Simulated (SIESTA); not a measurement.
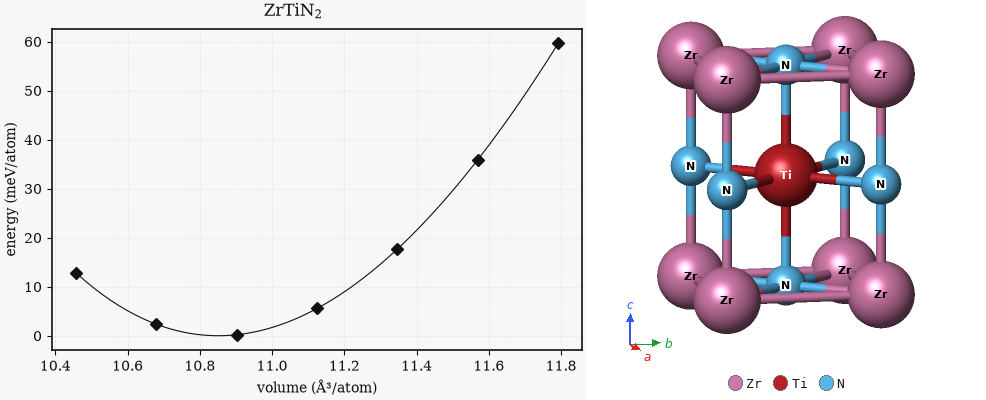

Figure. Energy against volume for ZrTiN₂, space group P4/mmm (No. 123). The conventional cell is drawn beside the plot.

A third-order Birch–Murnaghan fit gives V0 = 10.85 Å³/atom, B0 = 270 GPa and B′ = 4.1. The energy is 12.83 meV/atom at volume 10.46 Å³/atom and 59.62 meV/atom at 11.79 Å³/atom; the lowest computed point is at volume 10.90 Å³/atom (0.19 meV/atom), and no other minimum shows.

Calculation (SIESTA 5.4.2): DFT in numerical atomic orbitals with pseudopotentials, no spin polarisation; energies at scaled volumes of the given cell, shape and fractions fixed, counted from the fit's minimum, third-order Birch-Murnaghan fit. Level: PBEsol.

k mesh 8×8×6; occupations Fermi–Dirac; smearing width 0.05 eV; potentials PseudoDojo 0.4 standard, converted to PSML, two zetas on semicore shells; program settings basis DZP, mesh cutoff 800 Ry.

Structure:
```cif
data_structure
_symmetry_space_group_name_H-M 'P 1'
_symmetry_Int_Tables_number 1
_cell_length_a 3.1587
_cell_length_b 3.1587
_cell_length_c 4.4597
_cell_angle_alpha 90.000
_cell_angle_beta 90.000
_cell_angle_gamma 90.000
_cell_volume 44.50
loop_
_atom_site_label
_atom_site_type_symbol
_atom_site_fract_x
_atom_site_fract_y
_atom_site_fract_z
_atom_site_occupancy
Zr1 Zr 0.00000 0.00000 0.00000 1
Ti1 Ti 0.50000 0.50000 0.50000 1
N1 N 0.50000 0.50000 0.00000 1
N2 N 0.00000 0.00000 0.50000 1
```

Caveats: mulliken charges of long orbitals; the atomic fractions, and in a volume scan the shape, are frozen while scaling, which makes layered, chain and framework solids too stiff.

The PBEsol equation of state behind this (4 atoms in its input) took 20 min of wall time on one thread of Arm Neoverse V1. The host was shared with other jobs, which can slow a run.
